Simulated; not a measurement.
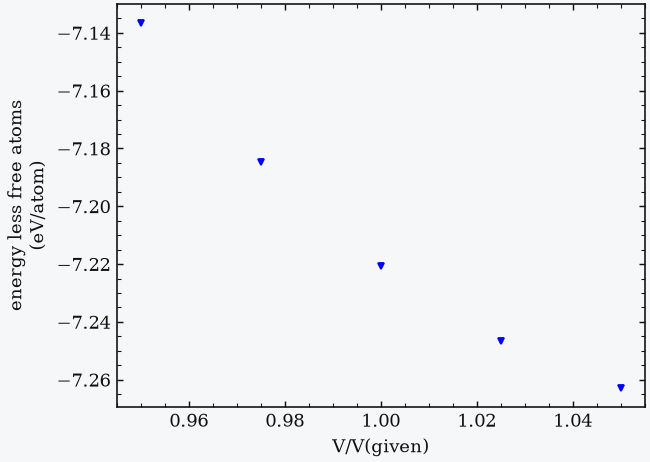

Plotted: energy less free atoms against V/V(given).

Method: periodic Kohn-Sham DFT of a crystal at fixed atoms, scaled to the stated factor times the given cell; pressure positive in compression, energy less spherical unpolarised free atoms. Level: PBE.

For which of these solids was it computed?
A. BaTe, F-43m (No. 216), 60.1 Å³/atom
B. Rh, Fd-3m (No. 227), 21.0 Å³/atom
C. AlN, Fm-3m (No. 225), 7.7 Å³/atom

Answer. C, AlN: energy less free atoms from −7.2630 eV/atom to −7.1365 eV/atom. The others give: BaTe, energy less free atoms from −4.0562 eV/atom to −4.0506 eV/atom, V0 59.99 Å³/atom, B0 18.6 GPa; Rh, energy less free atoms from −6.1760 eV/atom to −6.1523 eV/atom, V0 20.96 Å³/atom, B0 128 GPa.

For AlN, limits of the calculation: the volumes run don't bracket the minimum of the energy, so any equilibrium value is extrapolated.

For BaTe, limits of the calculation: no spin-orbit coupling on heavy atoms.

Run times: 15 timed runs behind this (inputs of 2 atoms) took 5.1 to 45 s of wall time each (median 27 s), on one thread (processor not recorded). The program was a development build.
